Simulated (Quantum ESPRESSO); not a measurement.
# Molecular dynamics of TiAl (part 1 of 4)

TiAl (2 atoms in the cell), computed with Kohn-Sham DFT of a periodic cell, OLYP with D3, PseudoDojo 0.4.1 SR LDA stringent, no spin polarisation (Quantum ESPRESSO 7.5).

The structure derives from an entry of the Crystallography Open Database. Some settings of this run were made unusual or wrong on purpose.

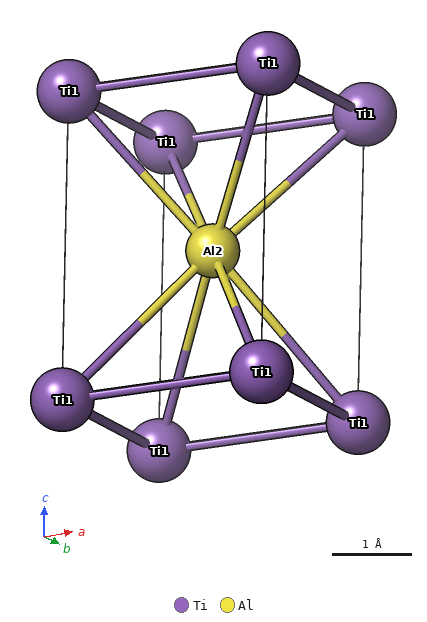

The structure as given in the input (ball-and-stick view of the cell of the calculation, set on other vectors, seen at an oblique angle; atoms are numbered from 1 in the order of the input). An atom can appear more than once, as a periodic image. Near neighbours in the periodic cell (some may lie outside the picture): Ti has 8 Al at 2.74 to 2.98 Å and 4 Ti at 2.80 to 2.90 Å; Al has 4 Al at 2.80 to 2.90 Å and 8 Ti at 2.74 to 2.98 Å.

**Input**
```
&CONTROL
  calculation = 'md'
  prefix = 'pwscf'
  outdir = './tmp'
  pseudo_dir = './pseudo'
  tprnfor = .true.
  disk_io = 'low'
  nstep = 20
  dt = 40
/
&SYSTEM
  ibrav = 0
  nat = 2
  ntyp = 2
  ecutwfc = 84
  nbnd = 9
  input_dft = 'olyp'
  occupations = 'smearing'
  smearing = 'fd'
  degauss = 0.00734986
  vdw_corr = 'grimme-d3'
  dftd3_version = 3
  nosym = .true.
  tot_charge = 8
/
&ELECTRONS
  conv_thr = 1d-08
  electron_maxstep = 100
  mixing_beta = 0.5
/
&IONS
  ion_temperature = 'initial'
  tempw = 600
  nraise = 5
  pot_extrapolation = 'second_order'
  wfc_extrapolation = 'second_order'
/
ATOMIC_SPECIES
Ti    47.8670 Ti.upf
Al    26.9815 Al.upf
CELL_PARAMETERS angstrom
   2.9012161100    0.0237268000   -0.0694553000
   0.0237268000    2.8011248200   -0.0384094200
  -0.0993641900   -0.0549493100    4.1303524500
ATOMIC_POSITIONS crystal
Ti     0.0197153000    0.9925702400    0.0060630500
Al     0.4802847000    0.5074297600    0.4939369500
K_POINTS automatic
6 6 5 0 0 0
```

Run as:
```bash
OMP_NUM_THREADS=1 pw.x -in pw.in > pw.out
```

**The program's output**
```
This program is part of the open-source Quantum ESPRESSO suite
     for quantum simulation of materials; please cite
         "P. Giannozzi et al., J. Phys.:Condens. Matter 21 395502 (2009);
         "P. Giannozzi et al., J. Phys.:Condens. Matter 29 465901 (2017);
         "P. Giannozzi et al., J. Chem. Phys. 152 154105 (2020);
          URL
     in publications or presentations arising from this work. More details at

     Message from routine set_dft_from_name:
     OPTX untested! please test
     Message from routine set_dft_from_name:
     OPTX untested! please test

     IMPORTANT: XC functional enforced from input :
     Exchange-correlation= OLYP
                           (   0   3   6   3   0   0   0)
     Any further DFT definition will be discarded
     Please, verify this is what you really want

     G-vector sticks info
     --------------------
     sticks:   dense  smooth     PW     G-vecs:    dense   smooth      PW
     Sum         777     777    233                23517    23517    3861

     Using Slab Decomposition

     bravais-lattice index     =            0
     lattice parameter (alat)  =       5.4843  a.u.
     unit-cell volume          =     226.3284 (a.u.)^3
     number of atoms/cell      =            2
     number of atomic types    =            2
     number of electrons       =         7.00
     number of Kohn-Sham states=            9
     kinetic-energy cutoff     =      84.0000  Ry
     charge density cutoff     =     336.0000  Ry
     scf convergence threshold =      1.0E-08
     mixing beta               =       0.5000
     number of iterations used =            8  plain     mixing
     energy convergence thresh.=      0.0E+00
     force convergence thresh. =      0.0E+00
     Exchange-correlation= OLYP
                           (   0   3   6   3   0   0   0)
     nstep                     =           20

     celldm(1)=   5.484258  celldm(2)=   0.000000  celldm(3)=   0.000000
     celldm(4)=   0.000000  celldm(5)=   0.000000  celldm(6)=   0.000000

     crystal axes: (cart. coord. in units of alat)
               a(1) = (   0.999680   0.008176  -0.023932 )
               a(2) = (   0.008176   0.965191  -0.013235 )
               a(3) = (  -0.034238  -0.018934   1.423207 )

     reciprocal axes: (cart. coord. in units 2 pi/alat)
               b(1) = (  1.000960 -0.008150  0.023972 )
               b(2) = ( -0.008150  1.036319  0.013591 )
               b(3) = (  0.016756  0.009500  0.703168 )

     PseudoPot. # 1 for Ti read from file:
     Ti.upf
     Pseudo is Norm-conserving + core correction, Zval = 12.0
     Generated using ONCVPSP code by D. R. Hamann
     Using radial grid of 1568 points,  6 beta functions with:
                l(1) =   0
                l(2) =   0
                l(3) =   1
                l(4) =   1
                l(5) =   2
                l(6) =   2

     PseudoPot. # 2 for Al read from file:
     Al.upf
     Pseudo is Norm-conserving + core correction, Zval =  3.0
     Generated using ONCVPSP code by D. R. Hamann
     Using radial grid of 1854 points,  6 beta functions with:
                l(1) =   0
                l(2) =   0
                l(3) =   1
                l(4) =   1
                l(5) =   2
                l(6) =   2

     atomic species   valence    mass     pseudopotential
     Ti               12.00    47.86700     Ti( 1.00)
     Al                3.00    26.98150     Al( 1.00)

     No symmetry found

   Cartesian axes

     site n.     atom                  positions (alat units)
         1        Ti     tau(   1) = (   0.0276163   0.9580667  -0.0049794  )
         2        Al     tau(   2) = (   0.4673681   0.4843412   0.6847645  )

     --------------------------------------------
     DFT-D3 Dispersion Correction (3-body terms):
     --------------------------------------------
       Reference C6 values for interpolation:

         atom   Coordination number   C6
         Al         0.000          1081.08
         Al         0.965           875.51
         Al         1.931           513.50
         Al         2.915           307.19
         Ti         0.000          2723.84
         Ti         1.830           604.00
         Ti         3.868           643.18

       Values used:

         atom   Coordination number  R0_AB[au]  C6      C8
         Ti        10.226            3.557    643.18  76289.64
         Al         9.288            3.789    307.19  29441.29

         Molecular C6 ( Ry / a.u.^6 ) =      1837.45

     number of k points=    92  Fermi-Dirac smearing, width (Ry)=  0.0073
                       cart. coord. in units 2pi/alat
        k(    1) = (   0.0000000   0.0000000   0.0000000), wk =   0.0111111
        k(    2) = (   0.0033512   0.0019000   0.1406336), wk =   0.0222222
        k(    3) = (   0.0067025   0.0038000   0.2812672), wk =   0.0222222
        k(    4) = (  -0.0013583   0.1727199   0.0022652), wk =   0.0222222
        k(    5) = (   0.0019929   0.1746199   0.1428987), wk =   0.0222222
        k(    6) = (   0.0053442   0.1765199   0.2835323), wk =   0.0222222
        k(    7) = (  -0.0080608   0.1689199  -0.2790020), wk =   0.0222222
        k(    8) = (  -0.0047096   0.1708199  -0.1383684), wk =   0.0222222
        k(    9) = (  -0.0027166   0.3454398   0.0045303), wk =   0.0222222
        k(   10) = (   0.0006346   0.3473398   0.1451639), wk =   0.0222222
        k(   11) = (   0.0039858   0.3492398   0.2857975), wk =   0.0222222
        k(   12) = (  -0.0094191   0.3416398  -0.2767369), wk =   0.0222222
        k(   13) = (  -0.0060679   0.3435398  -0.1361033), wk =   0.0222222
        k(   14) = (   0.0040749  -0.5181597  -0.0067955), wk =   0.0111111
        k(   15) = (   0.0074262  -0.5162597   0.1338381), wk =   0.0222222
        k(   16) = (   0.0107774  -0.5143597   0.2744717), wk =   0.0222222
        k(   17) = (   0.1668267  -0.0013583   0.0039953), wk =   0.0222222
        k(   18) = (   0.1701780   0.0005417   0.1446289), wk =   0.0222222
        k(   19) = (   0.1735292   0.0024417   0.2852625), wk =   0.0222222
        k(   20) = (   0.1601243  -0.0051583  -0.2772719), wk =   0.0222222
        k(   21) = (   0.1634755  -0.0032583  -0.1366383), wk =   0.0222222
        k(   22) = (   0.1654684   0.1713616   0.0062604), wk =   0.0222222
        k(   23) = (   0.1688197   0.1732616   0.1468940), wk =   0.0222222
        k(   24) = (   0.1721709   0.1751616   0.2875276), wk =   0.0222222
        k(   25) = (   0.1587660   0.1675616  -0.2750067), wk =   0.0222222
        k(   26) = (   0.1621172   0.1694616  -0.1343731), wk =   0.0222222
        k(   27) = (   0.1641101   0.3440815   0.0085256), wk =   0.0222222
        k(   28) = (   0.1674614   0.3459815   0.1491592), wk =   0.0222222
        k(   29) = (   0.1708126   0.3478815   0.2897928), wk =   0.0222222
        k(   30) = (   0.1574076   0.3402815  -0.2727416), wk =   0.0222222
        k(   31) = (   0.1607589   0.3421815  -0.1321080), wk =   0.0222222
        k(   32) = (   0.1709017  -0.5195180  -0.0028002), wk =   0.0222222
        k(   33) = (   0.1742529  -0.5176180   0.1378334), wk =   0.0222222
        k(   34) = (   0.1776042  -0.5157180   0.2784670), wk =   0.0222222
        k(   35) = (   0.1641992  -0.5233180  -0.2840673), wk =   0.0222222
        k(   36) = (   0.1675505  -0.5214180  -0.1434337), wk =   0.0222222
        k(   37) = (   0.1695434  -0.3467981  -0.0005350), wk =   0.0222222
        k(   38) = (   0.1728946  -0.3448981   0.1400986), wk =   0.0222222
        k(   39) = (   0.1762459  -0.3429981   0.2807322), wk =   0.0222222
        k(   40) = (   0.1628409  -0.3505981  -0.2818022), wk =   0.0222222
        k(   41) = (   0.1661921  -0.3486981  -0.1411686), wk =   0.0222222
        k(   42) = (   0.1681851  -0.1740782   0.0017301), wk =   0.0222222
        k(   43) = (   0.1715363  -0.1721782   0.1423637), wk =   0.0222222
        k(   44) = (   0.1748875  -0.1702782   0.2829973), wk =   0.0222222
        k(   45) = (   0.1614826  -0.1778782  -0.2795370), wk =   0.0222222
        k(   46) = (   0.1648338  -0.1759782  -0.1389034), wk =   0.0222222
        k(   47) = (   0.3336535  -0.0027166   0.0079906), wk =   0.0222222
        k(   48) = (   0.3370047  -0.0008166   0.1486242), wk =   0.0222222
        k(   49) = (   0.3403560   0.0010834   0.2892578), wk =   0.0222222
        k(   50) = (   0.3269510  -0.0065166  -0.2732766), wk =   0.0222222
        k(   51) = (   0.3303023  -0.0046166  -0.1326430), wk =   0.0222222
        k(   52) = (   0.3322952   0.1700033   0.0102557), wk =   0.0222222
        k(   53) = (   0.3356464   0.1719033   0.1508893), wk =   0.0222222
        k(   54) = (   0.3389977   0.1738033   0.2915229), wk =   0.0222222
        k(   55) = (   0.3255927   0.1662033  -0.2710114), wk =   0.0222222
        k(   56) = (   0.3289439   0.1681033  -0.1303778), wk =   0.0222222
        k(   57) = (   0.3309369   0.3427231   0.0125209), wk =   0.0222222
        k(   58) = (   0.3342881   0.3446231   0.1531545), wk =   0.0222222
        k(   59) = (   0.3376393   0.3465231   0.2937881), wk =   0.0222222
        k(   60) = (   0.3242344   0.3389231  -0.2687463), wk =   0.0222222
        k(   61) = (   0.3275856   0.3408231  -0.1281127), wk =   0.0222222
        k(   62) = (   0.3377284  -0.5208763   0.0011951), wk =   0.0222222
        k(   63) = (   0.3410797  -0.5189763   0.1418287), wk =   0.0222222
        k(   64) = (   0.3444309  -0.5170763   0.2824623), wk =   0.0222222
        k(   65) = (   0.3310260  -0.5246763  -0.2800720), wk =   0.0222222
        k(   66) = (   0.3343772  -0.5227763  -0.1394385), wk =   0.0222222
        k(   67) = (   0.3363701  -0.3481564   0.0034603), wk =   0.0222222
        k(   68) = (   0.3397214  -0.3462564   0.1440939), wk =   0.0222222
        k(   69) = (   0.3430726  -0.3443564   0.2847275), wk =   0.0222222
        k(   70) = (   0.3296676  -0.3519564  -0.2778069), wk =   0.0222222
        k(   71) = (   0.3330189  -0.3500564  -0.1371733), wk =   0.0222222
        k(   72) = (   0.3350118  -0.1754365   0.0057254), wk =   0.0222222
        k(   73) = (   0.3383630  -0.1735365   0.1463590), wk =   0.0222222
        k(   74) = (   0.3417143  -0.1716365   0.2869926), wk =   0.0222222
        k(   75) = (   0.3283093  -0.1792365  -0.2755417), wk =   0.0222222
        k(   76) = (   0.3316606  -0.1773365  -0.1349082), wk =   0.0222222
        k(   77) = (  -0.5004802   0.0040749  -0.0119859), wk =   0.0111111
        k(   78) = (  -0.4971290   0.0059749   0.1286477), wk =   0.0222222
        k(   79) = (  -0.4937778   0.0078749   0.2692813), wk =   0.0222222
        k(   80) = (  -0.5018386   0.1767948  -0.0097207), wk =   0.0222222
        k(   81) = (  -0.4984873   0.1786948   0.1309129), wk =   0.0222222
        k(   82) = (  -0.4951361   0.1805948   0.2715464), wk =   0.0222222
        k(   83) = (  -0.5085410   0.1729948  -0.2909879), wk =   0.0222222
        k(   84) = (  -0.5051898   0.1748948  -0.1503543), wk =   0.0222222
        k(   85) = (  -0.5031969   0.3495147  -0.0074556), wk =   0.0222222
        k(   86) = (  -0.4998456   0.3514147   0.1331780), wk =   0.0222222
        k(   87) = (  -0.4964944   0.3533147   0.2738116), wk =   0.0222222
        k(   88) = (  -0.5098994   0.3457147  -0.2887227), wk =   0.0222222
        k(   89) = (  -0.5065481   0.3476147  -0.1480892), wk =   0.0222222
        k(   90) = (  -0.4964053  -0.5140847  -0.0187813), wk =   0.0111111
        k(   91) = (  -0.4930541  -0.5121847   0.1218523), wk =   0.0222222
        k(   92) = (  -0.4897028  -0.5102847   0.2624858), wk =   0.0222222

     Dense  grid:    23517 G-vectors     FFT dimensions: (  32,  32,  45)

     Initial potential from superposition of free atoms

     starting charge      14.9965, renormalised to       7.0000
     Starting wfcs are   14 randomized atomic wfcs

     Self-consistent Calculation

     iteration #  1     ecut=    84.00 Ry     beta= 0.50
     Davidson diagonalization with overlap
     ethr =  1.00E-02,  avg # of iterations =  4.9

     total energy              =    -126.68436511 Ry
     estimated scf accuracy    <       6.36449827 Ry

     iteration #  2     ecut=    84.00 Ry     beta= 0.50
     Davidson diagonalization with overlap
     ethr =  1.00E-02,  avg # of iterations =  2.0

     total energy              =    -125.98439265 Ry
     estimated scf accuracy    <       1.18608929 Ry

     iteration #  3     ecut=    84.00 Ry     beta= 0.50
     Davidson diagonalization with overlap
     ethr =  1.00E-02,  avg # of iterations =  2.0

     total energy              =    -126.11422817 Ry
     estimated scf accuracy    <       0.16920503 Ry

     iteration #  4     ecut=    84.00 Ry     beta= 0.50
     Davidson diagonalization with overlap
     ethr =  2.42E-03,  avg # of iterations =  1.0

     total energy              =    -126.11314501 Ry
     estimated scf accuracy    <       0.03927730 Ry

     iteration #  5     ecut=    84.00 Ry     beta= 0.50
     Davidson diagonalization with overlap
     ethr =  5.61E-04,  avg # of iterations =  1.0

     total energy              =    -126.10875295 Ry
     estimated scf accuracy    <       0.01000482 Ry

     iteration #  6     ecut=    84.00 Ry     beta= 0.50
     Davidson diagonalization with overlap
     ethr =  1.43E-04,  avg # of iterations =  1.1

     total energy              =    -126.10935560 Ry
     estimated scf accuracy    <       0.06684462 Ry

     iteration #  7     ecut=    84.00 Ry     beta= 0.50
     Davidson diagonalization with overlap
     ethr =  1.43E-04,  avg # of iterations =  1.0

     total energy              =    -126.10604299 Ry
     estimated scf accuracy    <       0.01282744 Ry

     iteration #  8     ecut=    84.00 Ry     beta= 0.50
     Davidson diagonalization with overlap
     ethr =  1.43E-04,  avg # of iterations =  1.0

     total energy              =    -126.10974507 Ry
     estimated scf accuracy    <       0.02852007 Ry

     iteration #  9     ecut=    84.00 Ry     beta= 0.50
     Davidson diagonalization with overlap
     ethr =  1.43E-04,  avg # of iterations =  1.0

     total energy              =    -126.11002640 Ry
     estimated scf accuracy    <       0.00680240 Ry

     iteration # 10     ecut=    84.00 Ry     beta= 0.50
     Davidson diagonalization with overlap
     ethr =  9.72E-05,  avg # of iterations =  1.0

     total energy              =    -126.10933517 Ry
     estimated scf accuracy    <       0.00351060 Ry

[... 102 further cycles ...]
     iteration #  3     ecut=    84.00 Ry     beta= 0.50
     Davidson diagonalization with overlap
     ethr =  2.79E-08,  avg # of iterations =  1.0

     negative rho (up, down):  2.301E-05 0.000E+00

     total energy              =    -126.11111135 Ry
     estimated scf accuracy    <       0.00000022 Ry

     iteration #  4     ecut=    84.00 Ry     beta= 0.50
     Davidson diagonalization with overlap
     ethr =  3.21E-09,  avg # of iterations =  1.0

     negative rho (up, down):  1.069E-05 0.000E+00

     total energy              =    -126.11111143 Ry
     estimated scf accuracy    <       0.00000016 Ry

     iteration #  5     ecut=    84.00 Ry     beta= 0.50
     Davidson diagonalization with overlap
     ethr =  2.25E-09,  avg # of iterations =  1.0

     negative rho (up, down):  1.629E-06 0.000E+00

     total energy              =    -126.11111145 Ry
     estimated scf accuracy    <       0.00000001 Ry

     iteration #  6     ecut=    84.00 Ry     beta= 0.50
     Davidson diagonalization with overlap
     ethr =  1.51E-10,  avg # of iterations =  1.0

     negative rho (up, down):  1.020E-07 0.000E+00

     total energy              =    -126.11111145 Ry
     estimated scf accuracy    <       0.00000001 Ry

     iteration #  7     ecut=    84.00 Ry     beta= 0.50
     Davidson diagonalization with overlap
     ethr =  1.51E-10,  avg # of iterations =  1.0

     End of self-consistent calculation

          k = 0.0000 0.0000 0.0000 (  2937 PWs)   bands (ev):

   -63.5107 -38.9340 -38.9207 -38.9133  -2.3584  -1.7090  -1.2135  -1.1814
    -1.0995

          k = 0.0034 0.0019 0.1406 (  2939 PWs)   bands (ev):

   -63.5107 -38.9342 -38.9207 -38.9133  -2.3576  -1.7021  -1.2156  -1.1832
    -1.0994

          k = 0.0067 0.0038 0.2813 (  2926 PWs)   bands (ev):

   -63.5106 -38.9347 -38.9208 -38.9133  -2.3563  -1.6910  -1.2189  -1.1860
    -1.0994

          k =-0.0014 0.1727 0.0023 (  2929 PWs)   bands (ev):

   -63.5039 -38.9627 -38.9294 -38.9165  -2.1567  -1.6166  -1.3061  -1.2086
    -1.1897

          k = 0.0020 0.1746 0.1429 (  2928 PWs)   bands (ev):

   -63.5039 -38.9627 -38.9296 -38.9166  -2.1559  -1.6088  -1.3100  -1.2100
    -1.1904

          k = 0.0053 0.1765 0.2835 (  2926 PWs)   bands (ev):

   -63.5038 -38.9627 -38.9300 -38.9166  -2.1547  -1.5964  -1.3177  -1.2121
    -1.1915

          k =-0.0081 0.1689-0.2790 (  2925 PWs)   bands (ev):

   -63.5038 -38.9627 -38.9300 -38.9166  -2.1547  -1.5966  -1.3184  -1.2119
    -1.1916

          k =-0.0047 0.1708-0.1384 (  2929 PWs)   bands (ev):

   -63.5039 -38.9627 -38.9296 -38.9165  -2.1559  -1.6090  -1.3113  -1.2097
    -1.1906

          k =-0.0027 0.3454 0.0045 (  2925 PWs)   bands (ev):

   -63.4902 -39.0594 -38.9211 -38.9087  -1.9116  -1.5460  -1.3876  -1.2704
    -1.1760

          k = 0.0006 0.3473 0.1452 (  2924 PWs)   bands (ev):

   -63.4902 -39.0593 -38.9213 -38.9088  -1.9105  -1.5545  -1.3876  -1.2611
    -1.1778

          k = 0.0040 0.3492 0.2858 (  2933 PWs)   bands (ev):

   -63.4902 -39.0593 -38.9217 -38.9088  -1.9088  -1.5694  -1.3875  -1.2462
    -1.1804

          k =-0.0094 0.3416-0.2767 (  2931 PWs)   bands (ev):

   -63.4902 -39.0593 -38.9217 -38.9088  -1.9090  -1.5702  -1.3875  -1.2460
    -1.1804

          k =-0.0061 0.3435-0.1361 (  2941 PWs)   bands (ev):

   -63.4902 -39.0593 -38.9213 -38.9088  -1.9107  -1.5558  -1.3875  -1.2609
    -1.1777

          k = 0.0041-0.5182-0.0068 (  2944 PWs)   bands (ev):

   -63.4834 -39.1074 -38.9169 -38.9048  -1.8502  -1.6612  -1.4795  -1.1671
    -1.0334

          k = 0.0074-0.5163 0.1338 (  2938 PWs)   bands (ev):
```

Cost: the OLYP+D3 dynamics run behind this (2 atoms in its input) needed 3.2 min of wall time on one thread of Intel Xeon 6975P-C (Granite Rapids). The host was shared with other jobs.
